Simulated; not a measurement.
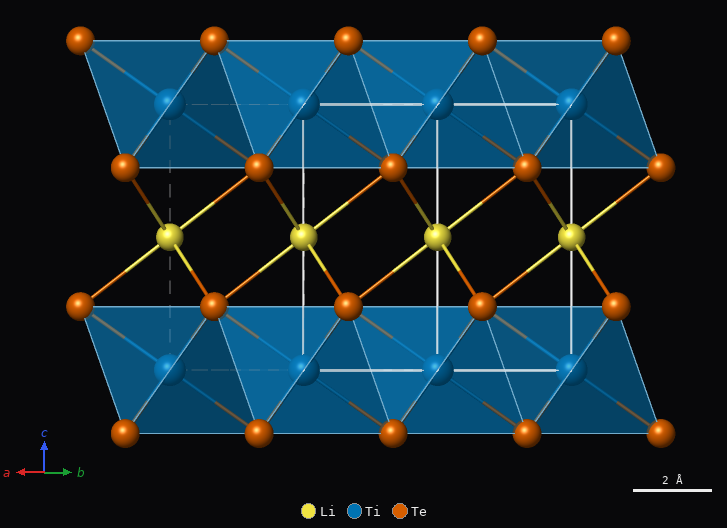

Structure drawing (polyhedral), viewed along [110]. The solid frame is a single conventional unit cell within a 2×1×1 block. Some neighbours outside the box are added.

The lattice constants are a = 4.00 Å, b = 4.00 Å, c = 6.88 Å, α = 90.00°, β = 90.00°, γ = 120.00°.

Sticks join Li–Te up to 3.46 Å, Te–Ti up to 3.57 Å (cut-off distances).

The composition is LiTiTe2.

Q: How is Ti coordinated?

A: Each Ti has six Te in an octahedral arrangement at about 2.8 Å.

Q: Describe the environment of the Li atoms.

A: Six Te in an octahedral arrangement at about 2.9 Å.

Q: Is the bonded network molecular, chain-like, layered or three-dimensional?

A: With all bonds counted the structure is a three-dimensional framework. Leaving out the bonds to Li, what remains is TiTe2 layers parallel to (001).

Q: Which coordination polyhedra are shown, and how do they join?

A: The polyhedra are TiTe6 octahedra; they share edges.

Origin of the cell: a structure listed in the Materials Project. Earlier steps of the study may have refined or changed the cell and positions. The program was used for an electronic-structure calculation on it.

The PBE single point behind this (4 atoms in its input) needed 8.3 s of wall time on one thread (processor not recorded). The command was `dft run input.yaml --threads 1 --pin off --max-ram 1331MiB --backend cpu --events-out ev --progress --plain --runs-dir out`. The program was a development build.
